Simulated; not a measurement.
**Al16HO24 (cell with a defect): density, localisation and related maps**

```
CELL_PARAMETERS angstrom
-4.75400 -2.74472 4.32733
4.75400 -2.74472 4.32733
0.00000 5.48945 4.32733
ATOMIC_POSITIONS crystal
Al 0.34691 0.35231 0.35401
Al 0.14311 0.14833 0.14887
Al 0.64234 0.64551 0.65063
Al 0.84614 0.84946 0.85582
O 0.39824 0.59465 0.75269
O 0.74405 0.40021 0.59993
O 0.59246 0.74833 0.40549
O 0.59103 0.40317 0.25197
O 0.24523 0.59759 0.40473
O 0.39677 0.24950 0.59917
Al 0.84680 0.85108 0.35450
Al 0.64302 0.64730 0.15072
Al 0.14247 0.14677 0.65016
Al 0.34622 0.35054 0.85399
O 0.89574 0.09697 0.76028
O 0.25246 0.90003 0.60036
O 0.09266 0.25673 0.40346
O 0.09351 0.90088 0.24456
O 0.73669 0.09782 0.40427
O 0.89657 0.74095 0.60124
Al 0.84637 0.35122 0.85571
Al 0.64109 0.14744 0.65177
Al 0.14293 0.64668 0.14896
Al 0.34814 0.85046 0.35291
O 0.89779 0.59672 0.25173
O 0.24498 0.40256 0.09810
O 0.09224 0.74837 0.90367
O 0.09148 0.40113 0.75290
O 0.74427 0.59529 0.90660
O 0.89704 0.24948 0.10099
Al 0.34803 0.85064 0.85460
Al 0.14411 0.64542 0.65080
Al 0.64127 0.14722 0.15003
Al 0.84521 0.35242 0.35382
O 0.39597 0.09652 0.25173
O 0.74408 0.90207 0.10015
O 0.59036 0.24929 0.90594
O 0.59331 0.90133 0.75290
O 0.24522 0.09579 0.90453
O 0.39891 0.74859 0.09871
H 0.99399 0.99886 0.50294
```

PAW files of the earlier set (soft_1); spin-polarised.

Computed with an electronic-structure code, DFT PBEsol, scalar-relativistic, plane waves, PAW.

The density is the valence pseudo-density of a PAW calculation; it isn't the true density close to the nuclei.

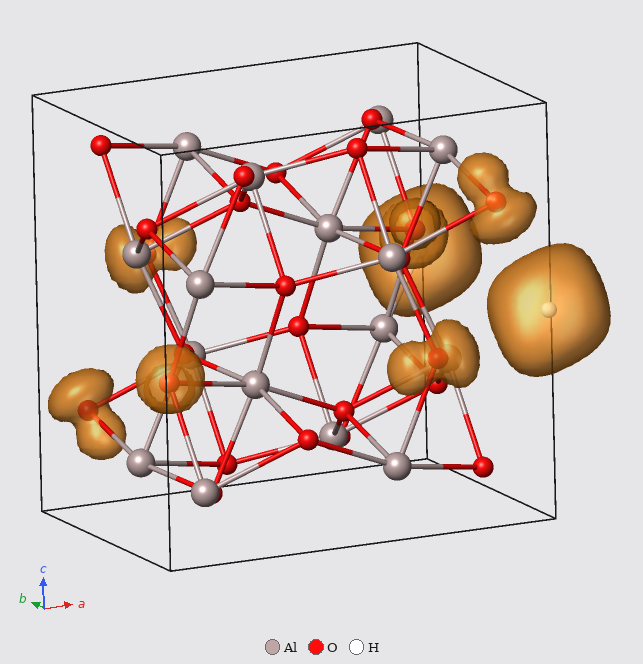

Figure 1. Isosurface of the spin density (up minus down) at +0.015 e/Å³ (orange), seen slightly off an axis. Sticks mark near contacts.

### Where is the spin, and how is it ordered?

The largest spin moments sit on H: +0.5 μB in one cell of 41 atoms, with smaller moments on other sites: O (up to +0.05 μB): with much of the spin spread outside that site. The cell of the calculation (41 atoms) carries 1.0 μB of net spin moment.

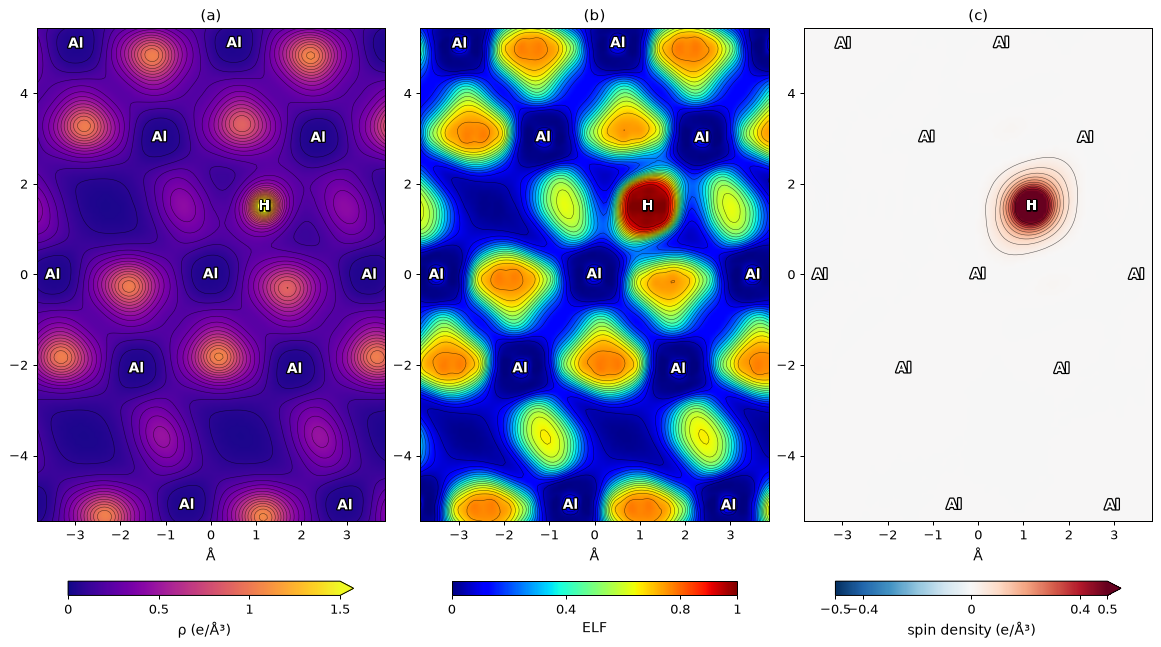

Figure 2. (a) valence pseudo-density; (b) electron localisation function; (c) spin density (up minus down) on the (011̄) plane of the calculation cell.

### Describe what can be read from this map.

Atoms in the plane: Al and H.
Atoms just off the plane (O, 0.7 Å away) can leave unmarked features too.
Al–H (1.92 Å): ρ is about 0.22 e/Å³ halfway; the ELF climbs to about 1 towards the hydrogen.
Between the atoms the lowest density in this plane is 0.03 e/Å³.

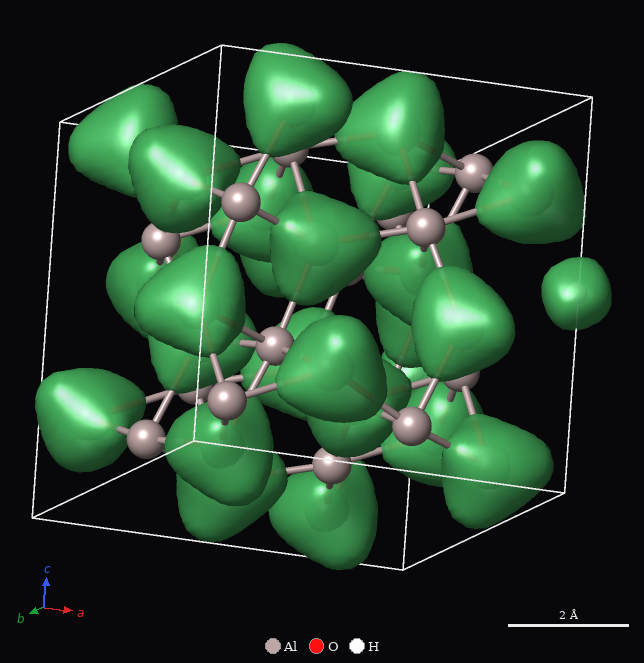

Figure 3. Isosurface of the ELF at 0.7 (green), seen at an oblique angle. Only the valence region is drawn (cores and ρ < 0.01 e/Å³ removed). Sticks mark near contacts.

### Describe the localisation domains.

At this value the surface marks out one region around a hydrogen nucleus and 24 regions on O in which the atom's valence shell and bonds are merged, counted in one cell of 41 atoms. Any copies at cell faces, edges or corners count once. Profiles from the grid: Al–O (1.85 Å): the ELF peaks at about 0.85 in the valence shell of O, 0.7 Å from its nucleus, and is about 0.80 at the midpoint.

### Does the calculation give a band gap?

It is gapped, with a Kohn–Sham gap of 1.8 eV on the k-point mesh (the band edges may lie off the mesh, which would make the gap smaller).

Timing: the PBEsol relaxation behind this (41 atoms in its input) took 3.4 min (wall time) on 4 threads of Intel Xeon Platinum 8259CL (Skylake/Cascade Lake), with a peak memory of 1.6 GiB. The command was `dft run input.yaml --threads 4 --pin off --max-ram 10240MiB --backend cpu --events-out ev --progress --plain --runs-dir out`. The host was shared, so the time is rough. The program was a development build.
